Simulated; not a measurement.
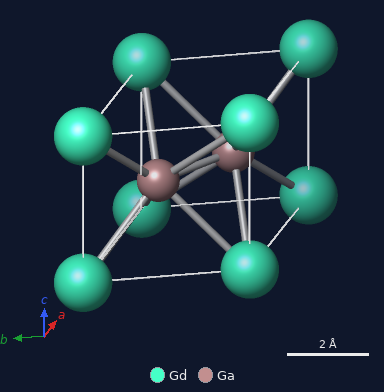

The figure gives a ball-and-stick picture of the atoms, viewed from a general direction. The wireframe shows the conventional unit cell.

Lattice parameters: a = 4.22 Å, b = 4.22 Å, c = 4.14 Å, α = 90.00°, β = 90.00°, γ = 120.00°.

The bonds drawn are Ga–Ga up to 2.73 Å, Ga–Gd up to 3.58 Å (cut-off distances).

**Read off the composition.**

GdGa2. The cell holds 1 Gd, 2 Ga, counting shared atoms by their share.

**Identify the space group.**

P6/mmm (No. 191), with Gd on 1a and Ga on 2d.

**Describe the bonded network.**

The bonds build a three-dimensional framework.

Starting structure: a structure as deposited in the Crystallography Open Database. Earlier steps of the study may have refined or changed the cell and positions. A calculation with the program used it as input.

Run time: the run behind this (3 atoms in its input) took 2.2 min of wall time on 2 threads of AMD EPYC 7R43 (Zen 3), with a peak memory of 1.4 GiB. The host was shared, and the program was a development build.
